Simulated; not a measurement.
System: MnS.

Input file:

```
crystal:
  lattice:
    - [0.0, 2.4734634191, 2.4734634191]
    - [2.4734634191, 0.0, 2.4734634191]
    - [2.4734634191, 2.4734634191, 0.0]
  atoms:
    - { symbol: Mn, position: [0.0, 0.0, 0.0], spin: 4.0 }
    - { symbol: S, position: [0.75, 0.75, 0.75] }
hamiltonian:
  xc: blyp
  pseudopotentials: { kind: paw }
magnetization:
  spin_polarized: true
kpoints:
  mp_grid: { grid: [9, 9, 9] }
  band_path:
    path:
      - [[0.0, 0.0, 0.0], [0.5, 0.0, 0.5], [0.5, 0.25, 0.75], [0.375, 0.375, 0.75], [0.0, 0.0, 0.0], [0.5, 0.5, 0.5], [0.625, 0.25, 0.625], [0.5, 0.25, 0.75], [0.5, 0.5, 0.5], [0.375, 0.375, 0.75]]
      - [[0.625, 0.25, 0.625], [0.5, 0.0, 0.5]]
    npoints: 14
scf:
  occupations: { method: fermi_dirac, width: 0.05 }
  n_extra_bands: 6
output:
  forces: true
  stress: true
  eigenvalues: true
  fatbands: false
  write_density: true
  write_potential: true
  elf: true
  volumetric_format: npy
```

Run with:

```sh
dft run input.yaml --threads 2 --pin off --max-ram 5632MiB --backend cpu --events-out ev --progress --plain --runs-dir out
```

Below, planes, directions and counts refer to the conventional cell (a = 4.95 Å, b = 4.95 Å, c = 4.95 Å, α = 90.00°, β = 90.00°, γ = 90.00°).

Space group F-43m; a cell that goes back to a database of computed crystals (as listed there, or changed since), not necessarily the ambient phase; computed pressure about 10 GPa in this cell; the program warned that a starting moment wasn't kept; spin-polarised, but the moments vanished.

Level of theory: Kohn-Sham DFT of a periodic cell, BLYP, built-in PAW.

Question: What can the converged valence pseudo-density and electron localisation function tell about the bonding?

Answer: Mn–S (2.14 Å): ρ is about 0.77 e/Å³ halfway; the ELF peaks at about 0.90 in the valence shell of S, 0.8 Å from its nucleus, and is about 0.50 at the midpoint.

Question: Metal or insulator at this level of theory?

Answer: It has no gap at the Fermi level in this calculation; for some compounds with open d or f shells that is a failure of the functional, or of the magnetic order tried, and not a property.

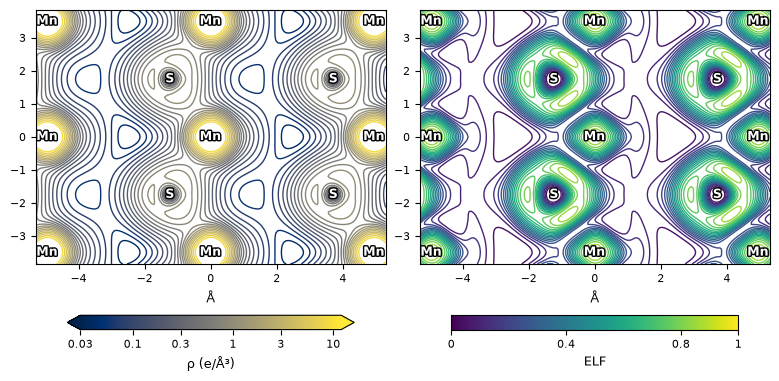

Computed valence pseudo-density and electron localisation function on the (101) plane of the conventional cell, in this order. 

In a PAW calculation such maps are meaningful between the atoms, not at the nuclei.

Timing: the BLYP band structure behind this (2 atoms in its input) took 24 s on 2 threads of Intel Xeon at 2.5 GHz (Skylake/Cascade Lake), with a peak memory of 0.36 GiB. The host was shared, and the program was a development build.
